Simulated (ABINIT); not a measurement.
SnSe: optical-spectrum calculation (part 1 of 2)

SnSe (2 atoms in the cell), computed with Kohn-Sham DFT of a periodic cell, LDA, PseudoDojo NC SR LDA v0.4 stringent, no spin polarisation (ABINIT 10.8.3).

The structure derives from an entry of the Crystallography Open Database.

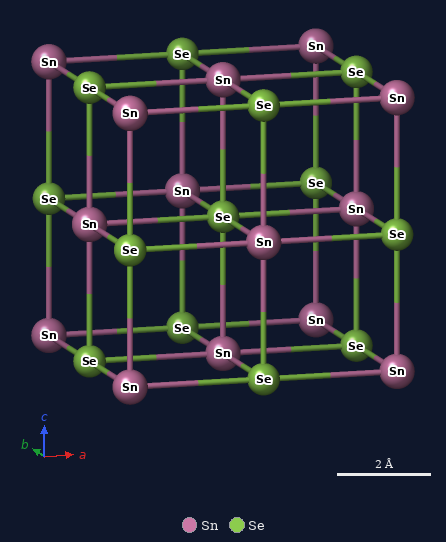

Fig. 1: The structure as given in the input (ball-and-stick view of the cell 4 times as large as that of the calculation, set on its symmetry axes, seen slightly off an axis). An atom can appear more than once, as a periodic image. Near neighbours in the periodic cell (some may lie outside the picture): Sn has 6 Se at 3.01 Å; Se has 6 Sn at 3.01 Å.

## Results in brief

| quantity | value |
| --- | --- |
| outcome | converged |
| space group (tolerance 0.01 Å) | Fm-3m (225) |
| electrons treated | 46 |
| free energy | −15320.0807 eV |
| Fermi energy | 6.345 eV |
| pressure | −4.21 GPa |
| largest force (length of the vector) | under 0.001 eV/Å |
| hardware | 1 thread of Intel Xeon (Sapphire Rapids), 32 GiB of memory available, shared host |

## The input
```
ndtset 3

pp_dirpath "./"
pseudos "Sn.upf, Se.upf"

acell 3*1.0
rprim
     0.0000000000     5.6880756351     5.6880756351
     5.6880756351     0.0000000000     5.6880756351
     5.6880756351     5.6880756351     0.0000000000
ntypat 2
znucl 50 34
natom 2
typat 1 2
xred
            0.0            0.0            0.0
            1/2            1/2            1/2

ecut 48.0

ngkpt 6 6 6
nshiftk 4
shiftk
     0.5000000000     0.5000000000     0.5000000000
     0.5000000000     0.0000000000     0.0000000000
     0.0000000000     0.5000000000     0.0000000000
     0.0000000000     0.0000000000     0.5000000000
istwfk *1

ixc 7

occopt 1

nstep 80
diemac 6.0

iomode 3
prteig 0
prtebands 0

nband1 23
tolvrs1 1.0e-12
prtden1 1
prtwf1 0
kptopt1 1

iscf2 -2
getden2 1
nband2 39
nbdbuf2 4
tolwfr2 1.0e-12
nstep2 120
prtden2 0
kptopt2 1

optdriver3 8
wfk_task3 "wfk_optics_fullbz"
getwfk3 2
nband3 35
kptopt3 1
prtevk3 1
inclvkb3 2
```

## File optic.abi
```
&FILES
 ddkfile_1 = 'runo_DS3_1_EVK.nc',
 ddkfile_2 = 'runo_DS3_2_EVK.nc',
 ddkfile_3 = 'runo_DS3_3_EVK.nc',
 wfkfile = 'runo_DS3_WFK.nc'
/
&PARAMETERS
 broadening = 0.007350,
 domega = 0.002,
 maxomega = 0.8,
 scissor = 0.000000,
 tolerance = 0.002
/
&COMPUTATIONS
 num_lin_comp = 1,
 lin_comp = 11,
 num_nonlin_comp = 0
/
```

Launch command:
```bash
abinit run.abi > log 2>&1
optic optic.abi > optic.log 2>&1
```

## What the program printed
```
.Version 10.8.3 of ABINIT
 DATASET    1 : space group Fm -3 m (#225); Bravais cF (face-center cubic)
================================================================================
 Values of the parameters that define the memory need for DATASET  1.
     intxc =       0    ionmov =       0      iscf =       7    lmnmax =       6
     lnmax =       6     mgfft =      54  mpssoang =       3    mqgrid =    3001
     natom =       2  nloc_mem =       1    nspden =       1   nspinor =       1
    nsppol =       1      nsym =      48    n1xccc =    2501    ntypat =       2
    occopt =       1   xclevel =       1
       mpw =        5877          nfft =      157464          nkpt =          28
================================================================================
================================================================================

 DATASET    2 : space group Fm -3 m (#225); Bravais cF (face-center cubic)
================================================================================
 Values of the parameters that define the memory need for DATASET  2.
     intxc =       0    ionmov =       0      iscf =      -2    lmnmax =       6
     lnmax =       6     mgfft =      54  mpssoang =       3    mqgrid =    3001
     natom =       2  nloc_mem =       1    nspden =       1   nspinor =       1
    nsppol =       1      nsym =      48    n1xccc =    2501    ntypat =       2
    occopt =       1   xclevel =       1
       mpw =        5877          nfft =      157464          nkpt =          28
================================================================================
================================================================================

 DATASET    3 : space group Fm -3 m (#225); Bravais cF (face-center cubic)
================================================================================
 Values of the parameters that define the memory need for DATASET  3.
     intxc =       0    ionmov =       0      iscf =       7    lmnmax =       6
     lnmax =       6     mgfft =      54  mpssoang =       3    mqgrid =    3001
     natom =       2  nloc_mem =       1    nspden =       1   nspinor =       1
    nsppol =       1      nsym =      48    n1xccc =    2501    ntypat =       2
    occopt =       1   xclevel =       1
       mpw =        5877          nfft =      157464          nkpt =          28
================================================================================
================================================================================

--------------------------------------------------------------------------------
------------- Echo of variables that govern the present computation ------------
--------------------------------------------------------------------------------
 -outvars: echo values of preprocessed input variables --------
            acell      1.0000000000E+00  1.0000000000E+00  1.0000000000E+00 Bohr
              amu      1.18710000E+02  7.89600000E+01
           diemac      6.00000000E+00
             ecut      4.80000000E+01 Hartree
           getden1          0
           getden2          1
           getden3          0
           getwfk1          0
           getwfk2          0
           getwfk3          2
             iscf1          7
             iscf2         -2
             iscf3          7
              ixc           7
           jdtset        1    2    3
         kptrlatt        6   -6    6     -6    6    6     -6   -6    6
          kptrlen      6.82569076E+01
            natom           2
            nband1         23
            nband2         39
            nband3         35
           nbdbuf1          0
           nbdbuf2          4
           nbdbuf3          0
           ndtset           3
            ngfft          54      54      54
             nkpt          28
            nstep1         80
            nstep2        120
            nstep3         80
             nsym          48
           ntypat           2
        optdriver1          0
        optdriver2          0
        optdriver3          8
           prtden1          1
           prtden2          0
           prtden3          1
        prtebands           0
           prteig           0
           prtevk1          0
           prtevk2          0
           prtevk3          1
            prtwf1          0
            prtwf2          1
            prtwf3          1
            rprim      0.0000000000E+00  5.6880756351E+00  5.6880756351E+00
                       5.6880756351E+00  0.0000000000E+00  5.6880756351E+00
                       5.6880756351E+00  5.6880756351E+00  0.0000000000E+00
           shiftk      5.00000000E-01  5.00000000E-01  5.00000000E-01
          spgroup         225
           tolvrs1     1.00000000E-12
           tolvrs2     0.00000000E+00
           tolvrs3     0.00000000E+00
           tolwfr1     0.00000000E+00
           tolwfr2     1.00000000E-12
           tolwfr3     0.00000000E+00
            typat      1  2
         wfk_task1          0
         wfk_task2          0
         wfk_task3          7
           xangst      0.0000000000E+00  0.0000000000E+00  0.0000000000E+00
                       3.0099999979E+00  3.0099999979E+00  3.0099999979E+00
            xcart      0.0000000000E+00  0.0000000000E+00  0.0000000000E+00
                       5.6880756351E+00  5.6880756351E+00  5.6880756351E+00
             xred      0.0000000000E+00  0.0000000000E+00  0.0000000000E+00
                       5.0000000000E-01  5.0000000000E-01  5.0000000000E-01
            znucl       50.00000   34.00000

================================================================================

 chkinp: Checking input parameters for consistency, jdtset=   1.

 chkinp: Checking input parameters for consistency, jdtset=   2.

 chkinp: Checking input parameters for consistency, jdtset=   3.

================================================================================
== DATASET  1 ==================================================================

--- !DatasetInfo
iteration_state: {dtset: 1, }
dimensions: {natom: 2, nkpt: 28, mband: 23, nsppol: 1, nspinor: 1, nspden: 1, mpw: 5877, }
cutoff_energies: {ecut:  48.0, pawecutdg:  -1.0, }
electrons: {nelect:   4.60000000E+01, charge:   0.00000000E+00, occopt:   1.00000000E+00, tsmear:   1.00000000E-02, }
meta: {optdriver: 0, ionmov: 0, optcell: 0, iscf: 7, paral_kgb: 0, }
...

 Exchange-correlation functional for the present dataset will be:
  LDA: Perdew-Wang 92 LSD fit to Ceperley-Alder data - ixc=7
  J.P.Perdew and Y.Wang, PRB 45, 13244 (1992)

 Real(R)+Recip(G) space primitive vectors, cartesian coordinates (Bohr,Bohr^-1):
 R(1)=  0.0000000  5.6880756  5.6880756  G(1)= -0.0879032  0.0879032  0.0879032
 R(2)=  5.6880756  0.0000000  5.6880756  G(2)=  0.0879032 -0.0879032  0.0879032
 R(3)=  5.6880756  5.6880756  0.0000000  G(3)=  0.0879032  0.0879032 -0.0879032
 Unit cell volume ucvol=  3.6806632E+02 bohr^3
 Angles (23,13,12)=  6.00000000E+01  6.00000000E+01  6.00000000E+01 degrees

 getcut: wavevector=  0.0000  0.0000  0.0000  ngfft=  54  54  54
         ecut(hartree)=     48.000   => boxcut(ratio)=   2.15316

--- Pseudopotential description ------------------------------------------------
- pspini: atom type   1  psp file is ./Sn.upf
  50.00000  22.00000  180309                  znucl, zion, pspdat
12 -1012 2 -1 1608                            pspcod,pspxc,lmax,lloc,mmax
     nproj     2     2     2

- pspini: atom type   2  psp file is ./Se.upf
  34.00000  24.00000  180309                  znucl, zion, pspdat
12 -1012 2 -1 1198                            pspcod,pspxc,lmax,lloc,mmax
     nproj     2     2     2

   2.45681586E+03                                ecore*ucvol(ha*bohr**3)
--------------------------------------------------------------------------------

================================================================================

--- !BeginCycle
iteration_state: {dtset: 1, }
solver: {iscf: 7, nstep: 80, nline: 4, wfoptalg: 0, }
tolerances: {tolvrs: 1.00E-12, }
...

     iter   Etot(hartree)      deltaE(h)  residm     vres2
 ETOT  1  -559.18752511430    -5.592E+02 1.183E+00 4.975E+02
 ETOT  2  -562.92811193138    -3.741E+00 1.307E-02 7.948E+02
 ETOT  3  -562.99378126175    -6.567E-02 1.677E-03 1.225E+02
 ETOT  4  -562.99914082394    -5.360E-03 3.820E-04 4.271E+01
 ETOT  5  -563.00231193671    -3.171E-03 1.655E-04 3.164E+00
 ETOT  6  -563.00255796443    -2.460E-04 5.072E-05 2.796E-01
 ETOT  7  -563.00257701749    -1.905E-05 6.586E-06 5.530E-02
 ETOT  8  -563.00258138866    -4.371E-06 8.908E-07 5.644E-03
 ETOT  9  -563.00258194218    -5.535E-07 2.691E-07 1.887E-04
 ETOT 10  -563.00258199716    -5.498E-08 8.189E-08 1.627E-07
 ETOT 11  -563.00258200815    -1.099E-08 2.026E-08 1.278E-06
 ETOT 12  -563.00258201134    -3.197E-09 6.981E-09 3.206E-07
 ETOT 13  -563.00258201227    -9.250E-10 1.753E-09 7.064E-09
 ETOT 14  -563.00258201258    -3.141E-10 6.320E-10 5.012E-09
 ETOT 15  -563.00258201256     2.399E-11 1.550E-10 1.778E-09
 ETOT 16  -563.00258201261    -5.241E-11 5.682E-11 2.168E-11
 ETOT 17  -563.00258201264    -2.547E-11 1.407E-11 5.545E-10
 ETOT 18  -563.00258201260     3.331E-11 5.042E-12 6.226E-11
 ETOT 19  -563.00258201267    -6.332E-11 1.303E-12 4.870E-11
 ETOT 20  -563.00258201268    -1.012E-11 4.559E-13 3.705E-12
 ETOT 21  -563.00258201266     2.206E-11 1.200E-13 2.412E-11
 ETOT 22  -563.00258201263     2.706E-11 4.272E-14 4.454E-11
 ETOT 23  -563.00258201261     1.955E-11 9.976E-15 2.185E-12
 ETOT 24  -563.00258201265    -4.297E-11 3.609E-15 2.728E-13

 At SCF step   24       vres2   =  2.73E-13 < tolvrs=  1.00E-12 =>converged.
```
